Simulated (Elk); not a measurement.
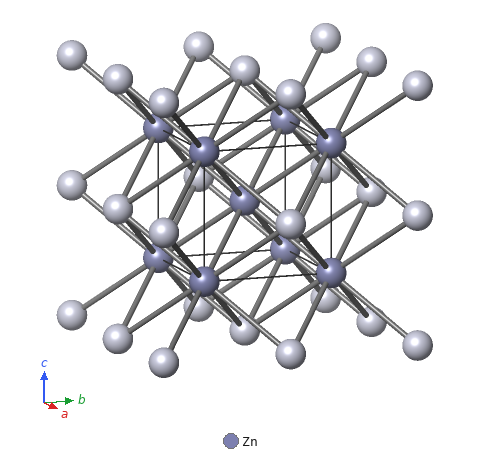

The image is a ball-and-stick drawing of a crystal, viewed slightly off an axis. The edges of the drawn cell (a repeat of the simulation cell) are marked. Atoms of adjacent cells appear where they bond to atoms in the box, in fainter colours.

Lattice: a = 3.138 Å, b = 3.138 Å, c = 3.075 Å, α = 90.00°, β = 90.00°, γ = 90.00°.

Treated as bonds: Zn–Zn up to 2.98 Å (cut-off distances).

What is the cell content?

Answer. 2 (zinc), counting shared atoms by their share.

In how many dimensions do the bonds extend?

Answer. The bonds build a three-dimensional framework.

Which ideal structure underlies this cell?

Answer. Strictly the space group is I4/mmm (No. 139, within 0.01 Å). It is a distorted form of a body-centred cubic structure, space group Im-3m (No. 229) within 0.25 Å: body-centred cubic (W type).

Starting structure: a structure listed in the Materials Project. The cell was then strained or its atoms displaced on purpose. It was the input of a calculation with Elk.

Cost: the Elk run behind this took 21 s of wall time on one thread of Arm Neoverse V2. Command: `OMP_NUM_THREADS=1 elk`. The host was shared with other jobs.
